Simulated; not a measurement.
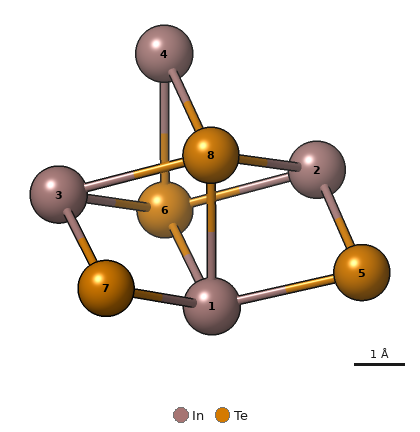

Fig. 1: The structure as given in the input (ball-and-stick view of the molecule without its box, seen at a tilt; atoms are numbered from 1 in the order of the input). Bond lengths as drawn: In–Te 3.14 to 3.38 Å.

Geometry relaxation, with input and output: InTe (part 1 of 3)

- system: InTe (8 atoms in the cell)
- method: DFT PBEsol, scalar-relativistic, plane waves, PAW, no spin polarisation

The structure derives from an entry of the Crystallography Open Database. It belongs to a series of runs on one base structure; here: cluster of 8 atoms cut as a sphere about point 0.32 0.14 0.34, atoms shaken. Figures and captions count atoms from 1; the log counts them from 0 in places.

**The input**
```yaml
crystal:
  lattice:
    - [14.2, 0.0, 0.0]
    - [0.0, 12.6, 0.0]
    - [0.0, 0.0, 14.8]
  atoms:
    - { symbol: In, position: [0.4312343052, 0.5026699567, 0.439670618] }
    - { symbol: In, position: [0.4318285147, 0.500722185, 0.6948654648] }
    - { symbol: In, position: [0.6998162679, 0.50252087, 0.4289323592] }
    - { symbol: In, position: [0.7033911304, 0.5019418419, 0.6891667965] }
    - { symbol: Te, position: [0.2959617013, 0.6477204596, 0.5633727098] }
    - { symbol: Te, position: [0.5635343024, 0.3498816539, 0.5641043579] }
    - { symbol: Te, position: [0.5690257238, 0.6477285289, 0.3106960436] }
    - { symbol: Te, position: [0.5665740769, 0.6419982634, 0.5632591104] }
basis:
  ecutwfc: 420
kpoints:
  mp_grid: { grid: [1, 1, 1] }
hamiltonian:
  xc: pbesol
scf:
  occupations: { method: gaussian, width: 0.05 }
output:
  forces: true
  eigenvalues: true
  populations: true
  write_density: true
  write_potential: true
  elf: true
  volumetric_format: npy
relax:
  adjacent_minimum: "off"
  f_tol: 0.03
  max_steps: 40
```

Hardware: 4 threads of Arm Neoverse V1, 24 GiB of memory available, shared host.

Launch command:
```bash
dft run input.yaml --threads 4 --pin off --max-ram 11264MiB --backend cpu --events-out ev --progress --plain --runs-dir out
```

**What the program printed**
```
Engine: dft, aarch64-unknown-linux-gnu
Pseudopotentials: kind: paw
Pseudopotential: In, paw, valence charge 13, recommended cutoff 420 eV (normal), In.paw
Pseudopotential: Te, paw, valence charge 16, recommended cutoff 420 eV (normal), Te.paw
Functional definition: PBEsol
  exchange = pbesol_x
  correlation = pbesol_c
Crystal: 8 atoms, lattice volume = 2648.016 Å³
Basis set: ecut = 420 eV, 51777 PW (Γ), exchange–correlation on 192×180×200 points (8 copies of the dense FFT grid, shifted against one another)
Bands: 70, of which v1, the nominal top of the filled ones, is band 58 counted from 1 (57 counted from 0)
Symmetry: 1 space group operations
Space group: P1 (ITA 1), of the structure as read, at distance tolerance 1.4e-4 Å
k-points: 1
Non-local potential: In, projectors of the file, l = 0: 2, l = 1: 2, l = 2: 2, l = 3: 2
Non-local potential: Te, projectors of the file, l = 0: 2, l = 1: 2, l = 2: 2, l = 3: 2
PAW form: soft (Blöchl's): semilocal exchange-correlation on the pseudo side does not see the compensation charge
PAW frozen core: In, regenerated for the run's functional, and the local potential with it (the file was generated under x = pbe(κ = 0.804, μ = 0.2195149727645171), c = pbe(β = 0.06672455060314922))
PAW frozen core: Te, regenerated for the run's functional, and the local potential with it (the file was generated under x = pbe(κ = 0.804, μ = 0.2195149727645171), c = pbe(β = 0.06672455060314922))
PAW one-centre angular grid: In, 590 points (default); XC on 64 Gauss nodes
PAW one-centre angular grid: Te, 590 points (default); XC on 64 Gauss nodes
Initial density: superposition of atomic densities (neutral atoms: chi_scale 0, normalization atom), corrected by the library's trained network
Initial wavefunctions: pseudopotential atomic-orbital guess
Functional: x = pbesol(κ = 0.804, μ = 0.12345679012345678), c = pbesol(β = 0.046)
SCF iter   1: F=—  HF=-49702.380718 eV  |F-HF|=—  |Δ(HF+E_count)|=         —  Δρ=3.46e-3  dr2=1.38e0  ethr=1.77e-3  ⟨swp⟩=7.0  Hψ=251  notcnv=0
preconditioner: auto → LDOS  [metal: Δε(μ)=0.014 eV  Ē_g=11.596 eV  σ=0.050 eV  W_gap=0.16  n_scr=190 (ndim 8)  ℏωp=6.3 eV  f_vac=0.809  D(μ)=44.26/eV (n_scr^D=236)  β→1.0]
SCF iter   2: F=—  HF=-49702.291511 eV  |F-HF|=—  |Δ(HF+E_count)|=   8.92e-2  Δρ=2.44e-3  dr2=1.99e-1  ethr=1.19e-3  ⟨swp⟩=3.0  Hψ=89  notcnv=0  defer=4
SCF iter   3: F=—  HF=-49702.269379 eV  |F-HF|=—  |Δ(HF+E_count)|=   2.21e-2  Δρ=1.11e-3  dr2=1.44e-1  ethr=1.72e-4  ⟨swp⟩=3.0  Hψ=93  notcnv=0  defer=4
SCF iter   4: F=—  HF=-49702.264794 eV  |F-HF|=—  |Δ(HF+E_count)|=   4.59e-3  Δρ=8.78e-4  dr2=8.67e-2  ethr=1.24e-4  ⟨swp⟩=1.0  Hψ=66  notcnv=0  defer=4
SCF iter   5: F=—  HF=-49702.261308 eV  |F-HF|=—  |Δ(HF+E_count)|=   3.49e-3  Δρ=3.86e-4  dr2=1.95e-2  ethr=7.47e-5  ⟨swp⟩=1.0  Hψ=66  notcnv=0  defer=4
SCF iter   6: F=—  HF=-49702.260541 eV  |F-HF|=—  |Δ(HF+E_count)|=   7.67e-4  Δρ=2.84e-4  dr2=1.04e-2  ethr=1.68e-5  ⟨swp⟩=1.0  Hψ=70  notcnv=0  defer=4
SCF iter   7: F=—  HF=-49702.260150 eV  |F-HF|=—  |Δ(HF+E_count)|=   3.91e-4  Δρ=2.01e-4  dr2=4.55e-3  ethr=8.98e-6  ⟨swp⟩=1.0  Hψ=66  notcnv=0  defer=4
SCF iter   8: F=—  HF=-49702.259899 eV  |F-HF|=—  |Δ(HF+E_count)|=   2.51e-4  Δρ=1.11e-4  dr2=1.46e-3  ethr=3.92e-6  ⟨swp⟩=1.0  Hψ=66  notcnv=0  defer=4
SCF iter   9: F=—  HF=-49702.259865 eV  |F-HF|=—  |Δ(HF+E_count)|=   3.40e-5  Δρ=7.79e-5  dr2=7.49e-4  ethr=1.26e-6  ⟨swp⟩=1.0  Hψ=66  notcnv=0  defer=4
SCF iter  10: F=—  HF=-49702.259856 eV  |F-HF|=—  |Δ(HF+E_count)|=   8.82e-6  Δρ=5.36e-5  dr2=3.30e-4  ethr=6.45e-7  ⟨swp⟩=1.0  Hψ=66  notcnv=0  defer=4
SCF iter  11: F=—  HF=-49702.259850 eV  |F-HF|=—  |Δ(HF+E_count)|=   6.55e-6  Δρ=4.28e-5  dr2=2.39e-4  ethr=2.84e-7  ⟨swp⟩=1.0  Hψ=66  notcnv=0  defer=4
SCF iter  12: F=—  HF=-49702.259833 eV  |F-HF|=—  |Δ(HF+E_count)|=   1.70e-5  Δρ=3.05e-5  dr2=1.04e-4  ethr=2.06e-7  ⟨swp⟩=1.0  Hψ=66  notcnv=0  defer=4
SCF iter  13: F=—  HF=-49702.259825 eV  |F-HF|=—  |Δ(HF+E_count)|=   8.17e-6  Δρ=2.37e-5  dr2=5.53e-5  ethr=8.93e-8  ⟨swp⟩=1.0  Hψ=66  notcnv=0  defer=4
SCF iter  14: F=-49702.259814 eV  HF=-49702.259820 eV  |F-HF|=5.62e-6  |Δ(HF+E_count)|=   4.75e-6  Δρ=1.03e-5  dr2=1.24e-5  ethr=1.94e-8  ⟨swp⟩=19.0  Hψ=617  notcnv=0
SCF 1 converged in 14 iterations: F = -49702.259814 eV  dr2 = 1.24e-5
  greatest PAW one-centre occupation: 0.998 electrons in one spin orbital (limit 2), on the Te atom at site 7 (counted from 0), in its partial waves of l = 2
relax step   1: F+E_penalty+E_count = -49702.25981420 eV  Δ(F+E_penalty+E_count) = +0.000e0 eV  max|allowed force component| = 1.193e0 eV/Å  Δτ_max = 0.0000 Å  (14 SCF iters, dr2 threshold 2.25e-5 eV, accepted)
Initial density: handed on by an earlier stage of this run
Initial wavefunctions: those handed on with the density
iter 1 solved again at ethr=2.65e-4 eV; its pass at ethr=3.10e-3 eV (dr2=3.07e-1 eV) is discarded
SCF iter   1: F=—  HF=-49703.421353 eV  |F-HF|=—  |Δ(HF+E_count)|=         —  Δρ=2.28e-3  dr2=3.17e-1  ethr=2.65e-4  ⟨swp⟩=2.0  Hψ=247  notcnv=0  defer=2
preconditioner: auto → LDOS  [metal: Δε(μ)=0.037 eV  Ē_g=11.828 eV  σ=0.050 eV  W_gap=0.40  n_scr=190 (ndim 8)  ℏωp=6.3 eV  f_vac=0.819  D(μ)=39.30/eV (n_scr^D=198)  β→1.0]
SCF iter   2: F=—  HF=-49703.394521 eV  |F-HF|=—  |Δ(HF+E_count)|=   2.68e-2  Δρ=2.19e-3  dr2=1.89e-1  ethr=2.65e-4  ⟨swp⟩=3.0  Hψ=110  notcnv=0  defer=2
SCF iter   3: F=—  HF=-49703.376721 eV  |F-HF|=—  |Δ(HF+E_count)|=   1.78e-2  Δρ=9.59e-4  dr2=7.37e-2  ethr=1.63e-4  ⟨swp⟩=3.0  Hψ=107  notcnv=0  defer=2
SCF iter   4: F=—  HF=-49703.372978 eV  |F-HF|=—  |Δ(HF+E_count)|=   3.74e-3  Δρ=5.40e-4  dr2=4.31e-2  ethr=6.35e-5  ⟨swp⟩=1.0  Hψ=70  notcnv=0  defer=7
SCF iter   5: F=—  HF=-49703.371296 eV  |F-HF|=—  |Δ(HF+E_count)|=   1.68e-3  Δρ=3.72e-4  dr2=2.26e-2  ethr=3.71e-5  ⟨swp⟩=1.0  Hψ=63  notcnv=0  defer=7
SCF iter   6: F=—  HF=-49703.369913 eV  |F-HF|=—  |Δ(HF+E_count)|=   1.38e-3  Δρ=3.38e-4  dr2=1.27e-2  ethr=1.95e-5  ⟨swp⟩=1.0  Hψ=63  notcnv=0  defer=7
SCF iter   7: F=—  HF=-49703.368928 eV  |F-HF|=—  |Δ(HF+E_count)|=   9.86e-4  Δρ=2.00e-4  dr2=4.07e-3  ethr=1.09e-5  ⟨swp⟩=1.0  Hψ=63  notcnv=0  defer=7
SCF iter   8: F=—  HF=-49703.368784 eV  |F-HF|=—  |Δ(HF+E_count)|=   1.43e-4  Δρ=1.39e-4  dr2=1.87e-3  ethr=3.51e-6  ⟨swp⟩=1.0  Hψ=63  notcnv=0  defer=7
SCF iter   9: F=—  HF=-49703.368702 eV  |F-HF|=—  |Δ(HF+E_count)|=   8.24e-5  Δρ=9.63e-5  dr2=1.05e-3  ethr=1.61e-6  ⟨swp⟩=1.0  Hψ=63  notcnv=0  defer=7
SCF iter  10: F=—  HF=-49703.368669 eV  |F-HF|=—  |Δ(HF+E_count)|=   3.33e-5  Δρ=7.08e-5  dr2=6.13e-4  ethr=9.08e-7  ⟨swp⟩=1.0  Hψ=63  notcnv=0  defer=7
SCF iter  11: F=—  HF=-49703.368629 eV  |F-HF|=—  |Δ(HF+E_count)|=   4.01e-5  Δρ=5.79e-5  dr2=3.89e-4  ethr=5.28e-7  ⟨swp⟩=1.0  Hψ=63  notcnv=0  defer=7
SCF iter  12: F=—  HF=-49703.368594 eV  |F-HF|=—  |Δ(HF+E_count)|=   3.43e-5  Δρ=4.01e-5  dr2=1.80e-4  ethr=3.35e-7  ⟨swp⟩=1.0  Hψ=63  notcnv=0  defer=7
SCF iter  13: F=-49703.368521 eV  HF=-49703.368585 eV  |F-HF|=6.38e-5  |Δ(HF+E_count)|=   9.08e-6  Δρ=3.15e-5  dr2=8.74e-5  ethr=7.66e-8  ⟨swp⟩=18.0  Hψ=640  notcnv=0
SCF 2 converged in 13 iterations: F = -49703.368521 eV  dr2 = 8.74e-5
[... from here on the iterations of each SCF are left out, up to the last one ...]
relax step   2: F+E_penalty+E_count = -49703.36852137 eV  Δ(F+E_penalty+E_count) = -1.109e0 eV  max|allowed force component| = 1.077e0 eV/Å  Δτ_max = 0.1949 Å  (13 SCF iters, dr2 threshold 8.89e-5 eV, accepted)
preconditioner: auto → LDOS  [insulator: Δε(μ)=0.076 eV  Ē_g=12.070 eV  σ=0.050 eV  W_gap=0.72  n_scr=190 (ndim 8)  ℏωp=6.3 eV  f_vac=0.826  D(μ)=25.33/eV (n_scr^D=90)  ε∞_Penn≈1.3  β→1.0]
SCF 3 converged in 12 iterations: F = -49704.297200 eV  dr2 = 6.80e-5
relax step   3: F+E_penalty+E_count = -49704.29720018 eV  Δ(F+E_penalty+E_count) = -9.287e-1 eV  max|allowed force component| = 5.715e-1 eV/Å  Δτ_max = 0.1942 Å  (12 SCF iters, dr2 threshold 7.25e-5 eV, accepted)
preconditioner: auto → Resta (q_TF=auto, 1.620 Å⁻¹)  ε∞=1.3  [insulator: Δε(μ)=0.220 eV  Ē_g=12.258 eV  σ=0.050 eV  W_gap=1.00  n_scr=190 (ndim 8)  ℏωp=6.3 eV  f_vac=0.830  D(μ)=0.36/eV (n_scr^D=0)  ε∞_Penn≈1.3  vacuum switching on, ρ_ref=1.1e-2 e/Å³]
preconditioner: auto → LDOS  [insulator: Δε(μ)=0.054 eV  Ē_g=12.231 eV  σ=0.050 eV  W_gap=0.55  n_scr=190 (ndim 8)  ℏωp=6.3 eV  f_vac=0.830  D(μ)=33.74/eV (n_scr^D=154)  ε∞_Penn≈1.3  β→1.0]
SCF 4 converged in 8 iterations: F = -49704.829677 eV  dr2 = 6.09e-5
relax step   4: F+E_penalty+E_count = -49704.82967676 eV  Δ(F+E_penalty+E_count) = -5.325e-1 eV  max|allowed force component| = 4.792e-1 eV/Å  Δτ_max = 0.1955 Å  (8 SCF iters, dr2 threshold 9.20e-5 eV, accepted)
preconditioner: auto → Resta (q_TF=auto, 1.620 Å⁻¹)  ε∞=1.3  [insulator: Δε(μ)=0.318 eV  Ē_g=12.267 eV  σ=0.050 eV  W_gap=1.00  n_scr=190 (ndim 8)  ℏωp=6.3 eV  f_vac=0.830  D(μ)=0.00/eV (n_scr^D=0)  ε∞_Penn≈1.3  vacuum switching on, ρ_ref=1.1e-2 e/Å³]
SCF 5 converged in 7 iterations: F = -49705.060264 eV  dr2 = 2.13e-5
relax step   5: F+E_penalty+E_count = -49705.06026402 eV  Δ(F+E_penalty+E_count) = -2.306e-1 eV  max|allowed force component| = 3.643e-1 eV/Å  Δτ_max = 0.1913 Å  (7 SCF iters, dr2 threshold 6.46e-5 eV, accepted)
preconditioner: auto → Resta (q_TF=auto, 1.620 Å⁻¹)  ε∞=1.3  [insulator: Δε(μ)=0.545 eV  Ē_g=12.301 eV  σ=0.050 eV  W_gap=1.00  n_scr=190 (ndim 8)  ℏωp=6.3 eV  f_vac=0.831  D(μ)=0.00/eV (n_scr^D=0)  ε∞_Penn≈1.3  vacuum switching on, ρ_ref=1.1e-2 e/Å³]
SCF 6 converged in 6 iterations: F = -49705.224847 eV  dr2 = 5.13e-5
relax step   6: F+E_penalty+E_count = -49705.22484734 eV  Δ(F+E_penalty+E_count) = -1.646e-1 eV  max|allowed force component| = 2.696e-1 eV/Å  Δτ_max = 0.1952 Å  (6 SCF iters, dr2 threshold 7.67e-5 eV, accepted)
preconditioner: auto → Resta (q_TF=auto, 1.620 Å⁻¹)  ε∞=1.3  [insulator: Δε(μ)=0.806 eV  Ē_g=12.274 eV  σ=0.050 eV  W_gap=1.00  n_scr=190 (ndim 8)  ℏωp=6.3 eV  f_vac=0.830  D(μ)=0.00/eV (n_scr^D=0)  ε∞_Penn≈1.3  vacuum switching on, ρ_ref=1.1e-2 e/Å³]
SCF 7 converged in 7 iterations: F = -49705.322478 eV  dr2 = 1.37e-5
relax step   7: F+E_penalty+E_count = -49705.32247789 eV  Δ(F+E_penalty+E_count) = -9.763e-2 eV  max|allowed force component| = 2.418e-1 eV/Å  Δτ_max = 0.1949 Å  (7 SCF iters, dr2 threshold 3.98e-5 eV, accepted)
preconditioner: auto → Resta (q_TF=auto, 1.620 Å⁻¹)  ε∞=1.3  [insulator: Δε(μ)=1.113 eV  Ē_g=12.313 eV  σ=0.050 eV  W_gap=1.00  n_scr=190 (ndim 8)  ℏωp=6.3 eV  f_vac=0.832  D(μ)=0.00/eV (n_scr^D=0)  ε∞_Penn≈1.3  vacuum switching on, ρ_ref=1.1e-2 e/Å³]
SCF 8 converged in 7 iterations: F = -49705.400304 eV  dr2 = 7.23e-6
relax step   8: F+E_penalty+E_count = -49705.40030358 eV  Δ(F+E_penalty+E_count) = -7.783e-2 eV  max|allowed force component| = 4.097e-1 eV/Å  Δτ_max = 0.1723 Å  (7 SCF iters, dr2 threshold 3.20e-5 eV, accepted)
preconditioner: auto → Resta (q_TF=auto, 1.620 Å⁻¹)  ε∞=1.3  [insulator: Δε(μ)=1.597 eV  Ē_g=12.319 eV  σ=0.050 eV  W_gap=1.00  n_scr=190 (ndim 8)  ℏωp=6.3 eV  f_vac=0.832  D(μ)=0.00/eV (n_scr^D=0)  ε∞_Penn≈1.3  vacuum switching on, ρ_ref=1.1e-2 e/Å³]
SCF 9 converged in 6 iterations: F = -49705.499610 eV  dr2 = 2.09e-5
relax step   9: F+E_penalty+E_count = -49705.49960960 eV  Δ(F+E_penalty+E_count) = -9.931e-2 eV  max|allowed force component| = 6.363e-1 eV/Å  Δτ_max = 0.1976 Å  (6 SCF iters, dr2 threshold 1.00e-4 eV, accepted)
preconditioner: auto → Resta (q_TF=auto, 1.620 Å⁻¹)  ε∞=1.3  [insulator: Δε(μ)=1.400 eV  Ē_g=12.262 eV  σ=0.050 eV  W_gap=1.00  n_scr=190 (ndim 8)  ℏωp=6.3 eV  f_vac=0.831  D(μ)=0.00/eV (n_scr^D=0)  ε∞_Penn≈1.3  vacuum switching on, ρ_ref=1.1e-2 e/Å³]
SCF 10 converged in 5 iterations: F = -49705.617675 eV  dr2 = 2.29e-5
relax step  10: F+E_penalty+E_count = -49705.61767476 eV  Δ(F+E_penalty+E_count) = -1.181e-1 eV  max|allowed force component| = 2.763e-1 eV/Å  Δτ_max = 0.0688 Å  (5 SCF iters, dr2 threshold 1.00e-4 eV, accepted)
preconditioner: auto → Resta (q_TF=auto, 1.620 Å⁻¹)  ε∞=1.3  [insulator: Δε(μ)=1.456 eV  Ē_g=12.235 eV  σ=0.050 eV  W_gap=1.00  n_scr=190 (ndim 8)  ℏωp=6.3 eV  f_vac=0.831  D(μ)=0.00/eV (n_scr^D=0)  ε∞_Penn≈1.3  vacuum switching on, ρ_ref=1.1e-2 e/Å³]
SCF 11 converged in 7 iterations: F = -49705.719202 eV  dr2 = 3.69e-6
relax step  11: F+E_penalty+E_count = -49705.71920192 eV  Δ(F+E_penalty+E_count) = -1.015e-1 eV  max|allowed force component| = 3.067e-1 eV/Å  Δτ_max = 0.2000 Å  (7 SCF iters, dr2 threshold 1.44e-5 eV, accepted)
preconditioner: auto → Resta (q_TF=auto, 1.620 Å⁻¹)  ε∞=1.3  [insulator: Δε(μ)=1.625 eV  Ē_g=12.228 eV  σ=0.050 eV  W_gap=1.00  n_scr=190 (ndim 8)  ℏωp=6.3 eV  f_vac=0.830  D(μ)=0.00/eV (n_scr^D=0)  ε∞_Penn≈1.3  vacuum switching on, ρ_ref=1.1e-2 e/Å³]
SCF 12 converged in 6 iterations: F = -49705.762524 eV  dr2 = 6.77e-6
```

The PBEsol relaxation behind this (8 atoms in its input) took 93 s of wall time on 4 threads of Arm Neoverse V1. The machine was shared, and the program was a development build.
